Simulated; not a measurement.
## Density-of-states calculation of HgO (part 1 of 2)

- system: HgO (Pnma, 8 atoms in the cell)
- method: DFT with HSE06, PAW plane waves, no spin polarisation (unnamed code)

The structure derives from an entry of the Crystallography Open Database. Figures and captions count atoms from 1; the log counts them from 0 in places.

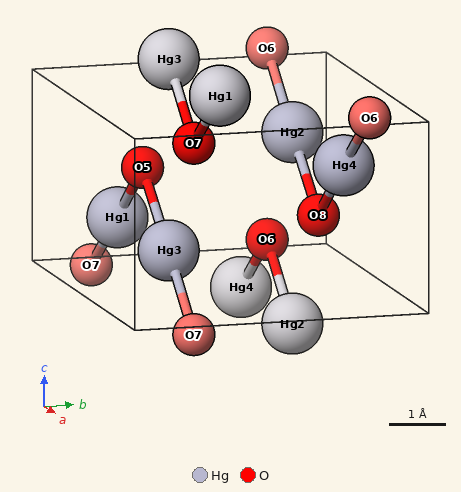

Fig. 1: The structure as given in the input (ball-and-stick view of the cell of the calculation, seen slightly off an axis; neighbours outside the cell are drawn fainter; atoms are numbered from 1 in the order of the input). Near neighbours in the crystal (not all of them lie inside the picture): Hg has 2 O at 2.04 to 2.07 Å; O has 2 Hg at 2.04 to 2.07 Å.

Key numbers

```tsv
quantity	value
outcome	converged
space group (tolerance 0.01 Å)	Pnma (62)
electrons treated	104
free energy	−57527.4949 eV
Fermi energy	11.002 eV
gap on the k-point mesh	2.34 eV
pressure	0.13 GPa
largest force (length of the vector)	0.530 eV/Å
hardware	2 threads of an x86-64 CPU, shared host
wall time	78 s (CPU time 2.5 min)
peak memory	1.5 GiB
```

Warnings of the run: the exchange loop's threshold is looser than advised for the stress; the SCF threshold is looser than advised for the printed stress. Spin–orbit coupling is left out, which matters for Hg.

The input
```yaml
crystal:
  lattice:
    - [6.621152, 0.0, 0.0]
    - [0.0, 5.527689, 0.0]
    - [0.0, 0.0, 3.526295]
  atoms:
    - { symbol: Hg, position: [0.1136, 0.25, 0.2456] }
    - { symbol: Hg, position: [0.3864, 0.75, 0.7456] }
    - { symbol: Hg, position: [0.6136, 0.25, 0.2544] }
    - { symbol: Hg, position: [0.8864, 0.75, 0.7544] }
    - { symbol: O, position: [0.3592, 0.25, 0.5955] }
    - { symbol: O, position: [0.1408, 0.75, 0.0955] }
    - { symbol: O, position: [0.8592, 0.25, 0.9045] }
    - { symbol: O, position: [0.6408, 0.75, 0.4045] }
kpoints:
  mp_grid: { grid: [2, 2, 4], shift: [0, 0, 0] }
magnetization:
  spin_polarized: false
scf:
  occupations: { method: methfessel_paxton, width: 0.0234 }
hamiltonian:
  pseudopotentials: { kind: paw }
  xc: hse06
basis:
  ecutwfc: 420
  fft_grid_basis: typed
output:
  forces: true
  stress: true
  eigenvalues: true
  bader: true
  populations: true
  elf: true
  write_potential: true
  volumetric_format: npy
  dos:
    e_range: [-12, 8]
    de: 0.05
    projected: { site_lists: { Hg: [Hg], O: [O] } }
    method: { smearing: { sigma: 0.1, scheme: gaussian } }
```

What the program printed
```
Warning: output.stress: scf.convergence.dr2_threshold = 1e-7 eV (the SCF's general default) is looser than the 8e-10 eV advised for a printed stress (1e-10 eV for each atom of the cell: 8). What an SCF threshold leaves in a stress goes as its square root, and in the free energy as the threshold itself, and one threshold admits the most on a small cell: of the crystals measured, under no hybrid functional and no lock of the moments, on runs that ended without the residual-converged pass, on stresses that held no estimate of that error, the worst erred by over 100 MPa in a component at 1e-7 eV an atom and by under 5 at 1e-10. Set scf.convergence.dr2_threshold to 8e-10 eV or tighter. The threshold is an SCF's pass mark: one that does not reach it within its budget of iterations ends unconverged, or closes short of it on a stop that the run arms, and scf.convergence.dr2_threshold's page says what that costs each kind of run
Warning: output.stress: scf.exx.energy_threshold = 1e-6 eV is looser than the 8e-8 eV advised for a stress under a hybrid functional (1e-8 eV for each atom of the cell: 8). Every SCF of the exchange loop can meet its threshold on dr2 while the loop round them stops early: no threshold on dr2 bounds what that leaves in the stress. Set scf.exx.energy_threshold to 8e-8 eV or tighter. The threshold is the loop's pass mark: a loop that does not reach it within its budget of cycles ends unconverged, and scf.exx.energy_threshold's page has the law
Engine: dft, x86_64-unknown-linux-gnu
Pseudopotentials: kind: paw
Pseudopotential: Hg, paw, valence charge 20, recommended cutoff 420 eV (normal), Hg.paw
Pseudopotential: O, paw, valence charge 6, recommended cutoff 420 eV (normal), O.paw
Functional definition: HSE06
  parameter a = 0.25
  parameter omega = 0.11/bohr
  exchange = pbe_x - a*pbe_x_sr(omega) + a*exact_x_sr(omega)
  correlation = pbe_c
Crystal: 8 atoms, lattice volume = 129.061 Å³
Basis set: ecut = 420 eV, 2515 PW (Γ), exchange–correlation on 90×80×48 points (8 copies of the dense FFT grid, shifted against one another)
Bands: 63, of which v1, the nominal top of the filled ones, is band 52 counted from 1 (51 counted from 0)
Symmetry: 8 space group operations
Space group: Pnma (ITA 62), of the structure as read, at distance tolerance 5.1e-5 Å
k-points: 12 of 16
Non-local potential: Hg, projectors of the file, l = 0: 3, l = 1: 2, l = 2: 2, l = 3: 1
Non-local potential: O, projectors of the file, l = 0: 2, l = 1: 2, l = 2: 1
PAW form: soft (Blöchl's): semilocal exchange-correlation on the pseudo side does not see the compensation charge
PAW frozen core: Hg, regenerated for the run's functional, and the local potential with it (the file was generated under x = pbe(κ = 0.804, μ = 0.2195149727645171), c = pbe(β = 0.06672455060314922))
PAW frozen core: O, regenerated for the run's functional, and the local potential with it (the file was generated under x = pbe(κ = 0.804, μ = 0.2195149727645171), c = pbe(β = 0.06672455060314922))
PAW one-centre angular grid: Hg, 590 points (default); XC on 64 Gauss nodes
PAW one-centre angular grid: O, 110 points (default); XC on 96 Gauss nodes
Initial density: superposition of atomic densities (neutral atoms: chi_scale 0, normalization atom), corrected by the library's trained network
Initial wavefunctions: pseudopotential atomic-orbital guess
Functional: x = pbe(κ = 0.804, μ = 0.2195149727645171), c = pbe(β = 0.06672455060314922), warm-up for x = pbe(κ = 0.804, μ = 0.2195149727645171) + 0.25 (exact − pbe) at short range (hse, ω = 0.20786987370883472 Å⁻¹), c = pbe(β = 0.06672455060314922); HSE06 as pw.x's `hse` composes it (authors' and Libxc's form: `xc: wpbeh`)
SCF iter   1: F=—  HF=-57515.933687 eV  |F-HF|=—  |Δ(HF+E_count)|=         —  Δρ=3.28e-3  dr2=6.90e-3  ethr=1.77e-3  ⟨swp⟩=9.2  Hψ=3150  notcnv=1
preconditioner: auto → none  [insulator: Δε(μ)=1.261 eV  Ē_g=11.961 eV  σ=0.023 eV  W_gap=1.00  n_scr=42 (ndim 8)  ℏωp=27.7 eV  f_vac=0.018  D(μ)=-0.00/eV (n_scr^D=0)]
SCF iter   2: F=—  HF=-57515.933337 eV  |F-HF|=—  |Δ(HF+E_count)|=   3.50e-4  S|Δr|=    0.00e0  Δρ=1.34e-3  dr2=1.13e-3  ethr=6.63e-6  ⟨swp⟩=4.7  Hψ=2123  notcnv=0  defer=4
SCF iter   3: F=—  HF=-57515.933437 eV  |F-HF|=—  |Δ(HF+E_count)|=   1.00e-4  S|Δr|=    0.00e0  Δρ=7.73e-4  dr2=3.94e-4  ethr=1.09e-6  ⟨swp⟩=3.3  Hψ=1750  notcnv=0  defer=2
SCF iter   4: F=-57515.933492 eV  HF=-57515.933474 eV  |F-HF|=1.83e-5  |Δ(HF+E_count)|=   3.63e-5  S|Δr|=    0.00e0  Δρ=3.26e-4  dr2=4.90e-5  ethr=3.79e-7  ⟨swp⟩=3.2  Hψ=1526  notcnv=0  defer=1
SCF 1 stopped early in 4 iterations: F = -57515.933492 eV  dr2 = 4.90e-5
  greatest PAW one-centre occupation: 1.000 electrons in one spin orbital (limit 2), on the Hg atom at site 3 (counted from 0), in its partial waves of l = 0
Initial density: handed on by an earlier stage of this run
Initial wavefunctions: those handed on with the density
Functional: x = pbe(κ = 0.804, μ = 0.2195149727645171) + 0.25 (exact − pbe) at short range (hse, ω = 0.20786987370883472 Å⁻¹), c = pbe(β = 0.06672455060314922); HSE06 as pw.x's `hse` composes it (authors' and Libxc's form: `xc: wpbeh`)
Exchange kernel: α = 0.2500, screened, ω = 0.2079 Å⁻¹, Wigner–Seitz truncation, v(0) = 990.5921 eV·Å³, q-mesh 2×2×4, nearest image of the exchange supercell L = 11.06 Å, pair-density grid 36×30×20, without the augmentation charges, whose exchange is taken in its separable form by FFT convolution over the k-point mesh (sized by the pseudopotential files, 45×40×24 at the most), smooth part of the exact exchange by density-matrix convolution
Frozen-core exchange: fock
SCF iter   1: F=—  HF=-57527.498683 eV  |F-HF|=—  |Δ(HF+E_count)|=         —  Δρ=1.19e-2  dr2=1.59e-1  ethr=4.72e-7  ⟨swp⟩=6.3  Hψ=3523  notcnv=0
preconditioner: auto → none  [insulator: Δε(μ)=2.316 eV  Ē_g=14.129 eV  σ=0.023 eV  W_gap=1.00  n_scr=42 (ndim 8)  ℏωp=27.7 eV  f_vac=0.016  D(μ)=0.00/eV (n_scr^D=0)]
SCF iter   2: F=—  HF=-57527.451880 eV  |F-HF|=—  |Δ(HF+E_count)|=   4.68e-2  S|Δr|=    0.00e0  Δρ=6.68e-3  dr2=2.68e-2  ethr=4.72e-7  ⟨swp⟩=4.9  Hψ=2791  notcnv=0
SCF iter   3: F=—  HF=-57527.497590 eV  |F-HF|=—  |Δ(HF+E_count)|=   4.57e-2  S|Δr|=    0.00e0  Δρ=3.54e-3  dr2=1.38e-2  ethr=4.72e-7  ⟨swp⟩=4.2  Hψ=2597  notcnv=0
SCF iter   4: F=—  HF=-57527.493540 eV  |F-HF|=—  |Δ(HF+E_count)|=   4.05e-3  S|Δr|=    0.00e0  Δρ=9.45e-4  dr2=7.85e-4  ethr=4.72e-7  ⟨swp⟩=4.0  Hψ=2008  notcnv=0
SCF iter   5: F=—  HF=-57527.495315 eV  |F-HF|=—  |Δ(HF+E_count)|=   1.78e-3  S|Δr|=    0.00e0  Δρ=1.04e-3  dr2=1.50e-3  ethr=3.92e-7  ⟨swp⟩=4.0  Hψ=1841  notcnv=0
SCF iter   6: F=—  HF=-57527.494959 eV  |F-HF|=—  |Δ(HF+E_count)|=   3.57e-4  S|Δr|=    0.00e0  Δρ=2.88e-4  dr2=1.22e-4  ethr=3.92e-7  ⟨swp⟩=4.0  Hψ=1790  notcnv=0
iter 7 solved again at ethr=2.60e-9 eV; its pass at ethr=1.14e-7 eV (dr2=2.70e-6 eV) is discarded
SCF iter   7: F=-57527.494923 eV  HF=-57527.494925 eV  |F-HF|=2.74e-6  |Δ(HF+E_count)|=   3.32e-5  S|Δr|=    0.00e0  Δρ=5.05e-5  dr2=6.44e-6  ethr=2.60e-9  ⟨swp⟩=2.8  Hψ=3019  notcnv=0
SCF 2 stopped early in 7 iterations: F = -57527.494923 eV  dr2 = 6.44e-6
  Residual-converged pass: ⟨swp⟩=3.0  Hψ=1821  notcnv=0  max |occ|·‖R‖ = 6.2e-6 eV (tolerance 6.7e-6 eV)  dr2=6.39e-6  dr2_onsite=1.18e-7  max |Δocc| = 0.0e0
  greatest PAW one-centre occupation: 1.001 electrons in one spin orbital (limit 2), on the Hg atom at site 3 (counted from 0), in its partial waves of l = 0
hybrid outer 1: dexx = +5.799e-2 eV, tail = 2.16e-4 eV
Exchange kernel: α = 0.2500, screened, ω = 0.2079 Å⁻¹, Wigner–Seitz truncation, v(0) = 990.5921 eV·Å³, q-mesh 2×2×4, nearest image of the exchange supercell L = 11.06 Å, pair-density grid 36×30×20, without the augmentation charges, whose exchange is taken in its separable form by FFT convolution over the k-point mesh (sized by the pseudopotential files, 45×40×24 at the most), smooth part of the exact exchange by density-matrix convolution
Frozen-core exchange: fock
SCF iter   1: F=—  HF=-57527.494910 eV  |F-HF|=—  |Δ(HF+E_count)|=         —  Δρ=1.09e-4  dr2=9.04e-6  ethr=1.04e-6  ⟨swp⟩=3.4  Hψ=1719  notcnv=0
preconditioner: auto → none  [insulator: Δε(μ)=2.342 eV  Ē_g=14.085 eV  σ=0.023 eV  W_gap=1.00  n_scr=42 (ndim 8)  ℏωp=27.7 eV  f_vac=0.024  D(μ)=0.00/eV (n_scr^D=0)]
SCF iter   2: F=—  HF=-57527.494908 eV  |F-HF|=—  |Δ(HF+E_count)|=   2.11e-6  S|Δr|=    0.00e0  Δρ=3.23e-5  dr2=6.37e-7  ethr=8.18e-9  ⟨swp⟩=3.0  Hψ=1673  notcnv=0
SCF iter   3: F=—  HF=-57527.494910 eV  |F-HF|=—  |Δ(HF+E_count)|=   1.60e-6  S|Δr|=    0.00e0  Δρ=1.27e-5  dr2=2.12e-7  ethr=3.13e-10  ⟨swp⟩=3.2  Hψ=1911  notcnv=0
SCF iter   4: F=—  HF=-57527.494910 eV  |F-HF|=—  |Δ(HF+E_count)|=   5.47e-8  S|Δr|=    0.00e0  Δρ=1.10e-6  dr2=3.53e-8  ethr=1.74e-10  ⟨swp⟩=3.0  Hψ=1561  notcnv=0
SCF iter   5: F=—  HF=-57527.494910 eV  |F-HF|=—  |Δ(HF+E_count)|=   1.64e-7  S|Δr|=    0.00e0  Δρ=1.71e-6  dr2=2.46e-8  ethr=3.81e-12 (applied; sched 1.00e-12)  ⟨swp⟩=4.0  Hψ=1864  notcnv=0
SCF iter   6: F=-57527.494910 eV  HF=-57527.494910 eV  |F-HF|=3.64e-11  |Δ(HF+E_count)|=   4.47e-8  S|Δr|=    0.00e0  Δρ=5.44e-7  dr2=1.02e-10  ethr=2.90e-12 (applied; sched 1.00e-12)  ⟨swp⟩=3.0  Hψ=1418  notcnv=0
SCF 3 converged in 6 iterations: F = -57527.494910 eV  dr2 = 1.02e-10
  Residual-converged pass: ⟨swp⟩=2.8  Hψ=1414  notcnv=0  max |occ|·‖R‖ = 8.4e-7 eV (tolerance 8.9e-7 eV)  dr2=1.01e-10  dr2_onsite=1.45e-11  max |Δocc| = 0.0e0
```

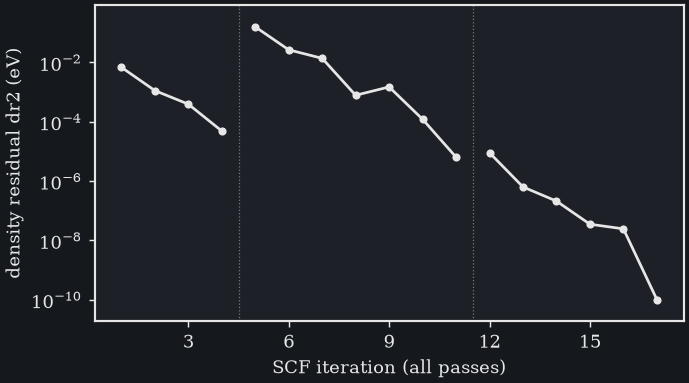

Fig. 2: Convergence of the self-consistent field: density residual dr2 against the SCF iteration. The run starts with a semilocal functional; after that each stretch between dotted lines is one SCF of the hybrid functional between two exact rebuilds of the exchange operator by the outer loop. Early passes are stopped at a loose threshold. The passes take 4, 7 and 6 iterations.
